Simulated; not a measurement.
## Band-structure calculation, with input and output: Bi$_{4}$Se$_{3}$ (part 2 of 2)

Continued. System: Bi$_{4}$Se$_{3}$ (slab, 14 atoms in the cell). Method: DFT PBE+D3(BJ), scalar-relativistic, plane waves, PAW, no spin polarisation; cutoff 420 eV, 9×9×1 k-mesh, Gaussian smearing of 0.1 eV. The structure derives from an entry of the Crystallography Open Database. It belongs to a series of runs on one base structure; here: bands of the relaxed slab.

Geometry of the input (Å; fractional positions):
```
4.2734  0.0000  0.0000
-2.1367  3.7009  0.0000
0.0000  0.0000  39.0194
Bi 0.0000  0.0000  0.1918
Bi 0.6667  0.3333  0.2371
Se 0.3333  0.6667  0.2976
Bi 0.0000  0.0000  0.3367
Se 0.6667  0.3333  0.3834
Bi 0.3333  0.6667  0.4305
Se 0.0000  0.0000  0.4695
Bi 0.6667  0.3333  0.5302
Bi 0.3333  0.6667  0.5752
Se 0.0000  0.0000  0.6358
Bi 0.6667  0.3333  0.6752
Se 0.3333  0.6667  0.7217
Bi 0.0000  0.0000  0.7700
Se 0.6667  0.3333  0.8081
```

### Output, continued
```
  k-point 0: bands = ["-42.8884", "-42.8884", "-42.8806", "-42.8806", "-42.8772", "-42.8651", "-42.8651", "-42.8571", "-42.8571", "-42.8535", "-42.7937", "-42.7920", "-42.7920", "-42.7809", "-42.7809", "-42.7391", "-42.7391", "-42.7332", "-42.7332", "-42.7303", "-42.6261", "-42.6240", "-42.6240", "-42.6118", "-42.6118", "-42.5740", "-42.5740", "-42.5426", "-42.5426", "-42.5310", "-18.5177", "-18.5177", "-18.5070", "-18.5070", "-18.5067", "-18.5000", "-18.5000", "-18.4960", "-18.4888", "-18.4888", "-18.4469", "-18.4469", "-18.4394", "-18.4320", "-18.4320", "-18.4118", "-18.4118", "-18.4015", "-18.3942", "-18.3942", "-17.4814", "-17.4814", "-17.4518", "-17.4518", "-17.3554", "-17.3554", "-17.3527", "-17.3204", "-17.3079", "-17.3079", "-17.1419", "-17.1419", "-17.1395", "-17.1297", "-17.1297", "-17.1288", "-17.0402", "-17.0402", "-17.0246", "-17.0246", "-9.6973", "-9.5069", "-9.1664", "-8.9399", "-8.2054", "-7.9463", "-7.2376", "-7.1565", "-5.2484", "-5.0019", "-4.2022", "-3.9430", "-3.2181", "-3.0712", "2.3573", "2.3573", "2.4040", "2.5412", "2.5412", "2.5665", "2.5665", "2.5839", "2.7763", "2.7998", "2.7998", "2.9059", "2.9292", "2.9292", "3.1703", "3.1703", "3.2956", "3.5181", "4.2876", "4.5363", "4.9395", "5.1501", "5.1501", "5.2339", "5.2339", "5.6852", "5.7749", "5.7749", "5.9816", "5.9816", "6.1092", "6.5684", "6.8242", "6.8242", "6.9630", "7.0807", "7.0807", "7.2862", "7.8734", "7.8734", "8.0046", "8.0046", "9.0201", "9.6209", "10.3183", "10.5877", "10.7431", "10.8975", "10.9552", "10.9552", "11.1309", "11.1843", "11.1843", "11.2849", "11.6006", "11.6993", "12.0371", "12.0371"]
  k-point 1: bands = ["-42.8884", "-42.8884", "-42.8806", "-42.8806", "-42.8771", "-42.8651", "-42.8651", "-42.8571", "-42.8571", "-42.8535", "-42.7937", "-42.7920", "-42.7920", "-42.7809", "-42.7809", "-42.7390", "-42.7390", "-42.7332", "-42.7332", "-42.7303", "-42.6261", "-42.6240", "-42.6240", "-42.6118", "-42.6118", "-42.5740", "-42.5740", "-42.5426", "-42.5426", "-42.5310", "-18.5189", "-18.5156", "-18.5081", "-18.5055", "-18.5049", "-18.5015", "-18.5003", "-18.4946", "-18.4899", "-18.4888", "-18.4482", "-18.4449", "-18.4381", "-18.4332", "-18.4321", "-18.4129", "-18.4097", "-18.4002", "-18.3955", "-18.3944", "-17.4797", "-17.4720", "-17.4501", "-17.4419", "-17.3564", "-17.3498", "-17.3478", "-17.3174", "-17.3061", "-17.3013", "-17.1449", "-17.1431", "-17.1419", "-17.1337", "-17.1304", "-17.1299", "-17.0533", "-17.0408", "-17.0385", "-17.0252", "-9.5959", "-9.4056", "-9.0753", "-8.8483", "-8.1503", "-7.8952", "-7.1268", "-7.0551", "-5.2766", "-5.0469", "-4.3367", "-4.1148", "-3.2915", "-3.1903", "1.5763", "1.7582", "1.9886", "2.0459", "2.2335", "2.2387", "2.2598", "2.4392", "2.4412", "2.5172", "2.6750", "2.8212", "2.9999", "3.1086", "3.2403", "3.3442", "3.4499", "3.7787", "4.2104", "4.5714", "4.7327", "4.9675", "4.9700", "5.0141", "5.1898", "5.4705", "5.8519", "5.9352", "5.9720", "6.1532", "6.4929", "6.8432", "6.9898", "7.0910", "7.2339", "7.2472", "7.3240", "7.6910", "7.9536", "8.0776", "8.1760", "8.2024", "9.2209", "9.7559", "10.0692", "10.3226", "10.5160", "10.5923", "10.7926", "11.1018", "11.1533", "11.3610", "11.3796", "11.5454", "11.6921", "11.8556", "12.1121", "12.1192"]
  k-point 2: bands = ["-42.8884", "-42.8883", "-42.8806", "-42.8806", "-42.8771", "-42.8651", "-42.8651", "-42.8572", "-42.8571", "-42.8535", "-42.7937", "-42.7920", "-42.7920", "-42.7809", "-42.7809", "-42.7390", "-42.7390", "-42.7332", "-42.7332", "-42.7303", "-42.6261", "-42.6240", "-42.6240", "-42.6118", "-42.6118", "-42.5740", "-42.5740", "-42.5426", "-42.5426", "-42.5310", "-18.5227", "-18.5116", "-18.5106", "-18.5051", "-18.5017", "-18.5011", "-18.4994", "-18.4931", "-18.4901", "-18.4887", "-18.4520", "-18.4403", "-18.4368", "-18.4335", "-18.4319", "-18.4163", "-18.4047", "-18.3990", "-18.3959", "-18.3945", "-17.4755", "-17.4459", "-17.4453", "-17.4131", "-17.3601", "-17.3348", "-17.3331", "-17.3188", "-17.2907", "-17.2827", "-17.1532", "-17.1524", "-17.1487", "-17.1455", "-17.1316", "-17.1297", "-17.0890", "-17.0772", "-17.0425", "-17.0267", "-9.3006", "-9.1109", "-8.8167", "-8.5882", "-8.0143", "-7.7695", "-6.8052", "-6.7581", "-5.4092", "-5.2183", "-4.7565", "-4.5838", "-3.5024", "-3.4732", "0.5380", "0.7379", "1.2814", "1.5486", "1.5584", "1.6744", "1.7553", "1.8972", "2.1122", "2.2844", "2.3526", "2.7166", "2.7478", "2.9869", "3.0734", "3.1221", "3.2431", "3.5720", "3.7298", "4.0819", "4.4589", "4.5279", "4.5820", "4.7992", "5.4489", "5.8012", "6.2703", "6.2754", "6.5153", "6.5373", "6.7686", "6.9625", "7.2433", "7.3666", "7.6565", "7.6789", "7.8259", "8.1647", "8.4011", "8.4571", "8.5582", "8.7889", "9.2716", "9.4925", "9.6394", "10.1752", "10.4796", "10.8085", "10.9160", "11.0101", "11.2728", "11.7349", "11.7747", "11.8479", "11.9834", "12.0422", "12.2751", "12.4628"]
  k-point 11: bands = ["-42.8883", "-42.8883", "-42.8806", "-42.8806", "-42.8771", "-42.8650", "-42.8650", "-42.8572", "-42.8572", "-42.8535", "-42.7937", "-42.7920", "-42.7920", "-42.7809", "-42.7809", "-42.7390", "-42.7390", "-42.7332", "-42.7332", "-42.7302", "-42.6261", "-42.6240", "-42.6240", "-42.6118", "-42.6118", "-42.5740", "-42.5740", "-42.5426", "-42.5426", "-42.5310", "-18.5206", "-18.5171", "-18.5105", "-18.5032", "-18.5023", "-18.5001", "-18.4967", "-18.4908", "-18.4892", "-18.4837", "-18.4517", "-18.4453", "-18.4328", "-18.4323", "-18.4281", "-18.4143", "-18.4079", "-18.3964", "-18.3962", "-18.3897", "-17.4666", "-17.4372", "-17.3361", "-17.3249", "-17.3210", "-17.3172", "-17.2693", "-17.2692", "-17.2680", "-17.2597", "-17.2427", "-17.2114", "-17.1642", "-17.1631", "-17.1622", "-17.1619", "-17.1602", "-17.1457", "-17.0555", "-17.0410", "-7.8990", "-7.8812", "-7.8709", "-7.7402", "-7.7219", "-7.5023", "-6.2681", "-6.2569", "-6.1484", "-6.1425", "-5.1052", "-5.0463", "-5.0410", "-4.9376", "-0.2882", "-0.1005", "0.1034", "0.1090", "0.2999", "0.3816", "0.6050", "0.8490", "1.1264", "1.1931", "1.5954", "1.8243", "2.1789", "2.2171", "2.4308", "2.5882", "2.9923", "3.1198", "3.2347", "3.5410", "3.6484", "3.9464", "3.9629", "4.0779", "6.3433", "6.4233", "6.4864", "6.7024", "7.0768", "7.1161", "7.4803", "7.8750", "7.9700", "8.3142", "8.4119", "8.5769", "8.7110", "8.7155", "8.9232", "9.1830", "9.3465", "9.4544", "11.0132", "11.0330", "11.0588", "11.1448", "11.2338", "11.3121", "11.8333", "11.8447", "11.9603", "11.9730", "11.9813", "12.1204", "12.1405", "12.2704", "12.5156", "12.8413"]
--- Löwdin populations: 14 sites ---
  site symbol       q [e]
     0     Bi     15.0041
     1     Bi     14.8757
     2     Se     16.3355
     3     Bi     14.4020
     4     Se     16.4606
     5     Bi     14.4082
     6     Se     16.3198
     7     Bi     14.9308
     8     Bi     14.9055
     9     Se     16.3418
    10     Bi     14.3897
    11     Se     16.4806
    12     Bi     14.3365
    13     Se     16.3346
  spilling = 0.002198 (of n_electrons = 216.000000)
```

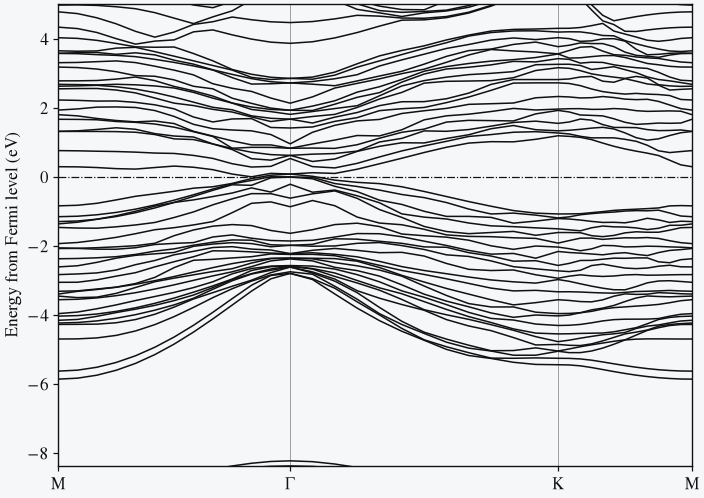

Fig. 1: Band structure along M–Γ–K–M, with energies from the Fermi level. Bands cross the Fermi level: a metal at this level of theory.

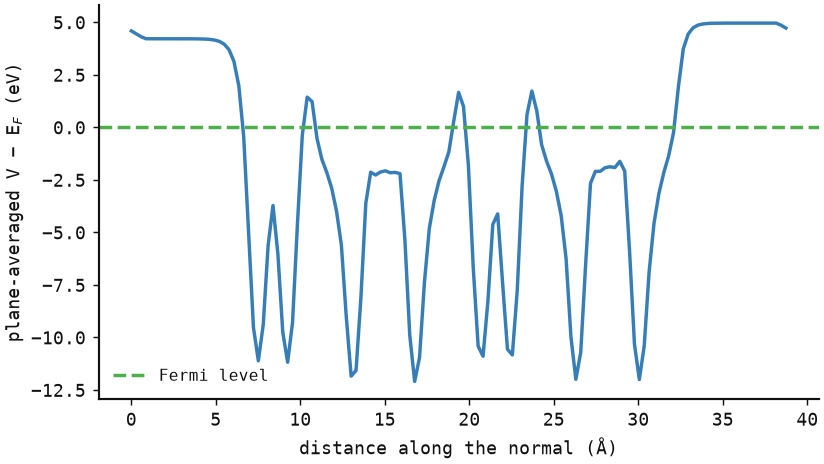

Fig. 2: Plane average of the electrostatic potential energy of an electron across the cell, from the Fermi level. The vacuum level lies 4.96 eV above the Fermi level on the upper side and 4.22 eV on the lower.

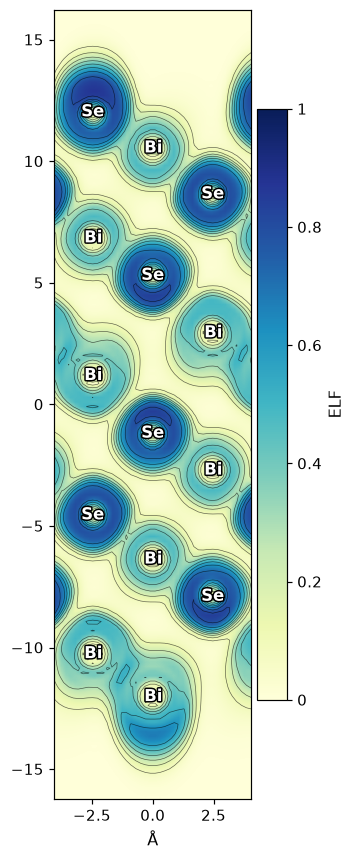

Fig. 3: ELF on the (110) plane of the calculation cell, a cut from vacuum to vacuum. Atoms in the plane: Bi and Se. Bi–Se (2.88 Å): the ELF peaks at about 0.80 in the valence shell of Se, 0.9 Å from its nucleus, and drops to about 0.35 between the two atoms. Bi–Bi (3.03 Å): the ELF is about 0.55 at the midpoint; no localised pair between them. Bi–Se (3.07 Å): the ELF peaks at about 0.80 in the valence shell of Se, 0.8 Å from its nucleus, and drops to about 0.30 between the two atoms (no shared pair; the contact is polar). Bi–Se (3.11 Å): the ELF peaks at about 0.80 in the valence shell of Se, 0.9 Å from its nucleus, and drops to about 0.30 between the two atoms; no shared pair; the contact is polar. In a PAW calculation such maps are meaningful between the atoms, not at the nuclei.

The PBE+D3(BJ) single point behind this (14 atoms in its input) took 81 s of wall time on 8 threads of AMD EPYC 7B13 (Zen 3), with a peak memory of 5 GiB. Launch command: `dft run input.yaml --threads 8 --pin off --max-ram 15360MiB --backend cpu --events-out ev --progress --plain --runs-dir out`. The host was shared, so the time is rough. The program was a development build.
